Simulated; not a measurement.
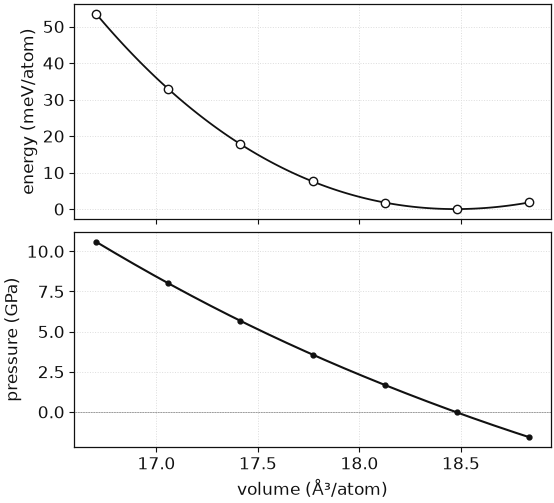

Plotted: energy and pressure against volume for SnO, space group P4/nmm (No. 129).

Starting cell:
```yaml
crystal:
  lattice:
    - [3.81370, 0.00000, 0.00000]
    - [0.00000, 3.81370, 0.00000]
    - [0.00000, 0.00000, 4.88691]
  atoms:
    - { symbol: Sn, position: [0.50000, 0.00000, 0.76463] }
    - { symbol: Sn, position: [0.00000, 0.50000, 0.23537] }
    - { symbol: O, position: [0.00000, 0.00000, 0.00000] }
    - { symbol: O, position: [0.50000, 0.50000, 0.00000] }
```

Method: plane-wave DFT, no spin polarisation; energies at scaled volumes of the given cell, shape and fractions fixed, counted from the fit's minimum, third-order Birch-Murnaghan fit. Level: PBE.

- k mesh: 7×7×6
- occupations: Fermi–Dirac
- smearing width: 0.05 eV
- potentials: built-in PAW earlier set
- wave cutoff: 930 eV
- density cutoff: 4650 eV

> Give the fitted equation-of-state parameters.

A third-order Birch–Murnaghan fit gives V0 = 18.47 Å³/atom, B0 = 84.5 GPa and B′ = 4.3.

> What does the pressure do across the range?

It falls from 10.59 GPa at volume 16.70 Å³/atom to −1.57 GPa at 18.84 Å³/atom, and changes sign near 18.47 Å³/atom.

Note: the atomic fractions, and in a volume scan the shape, are frozen while scaling, which makes layered, chain and framework solids too stiff.

Timing: the PBE equation of state behind this (4 atoms in its input) took 2.8 min (wall time) on 2 threads of Intel Xeon at 2.5 GHz (Skylake/Cascade Lake). The host was shared, and the program was a development build.
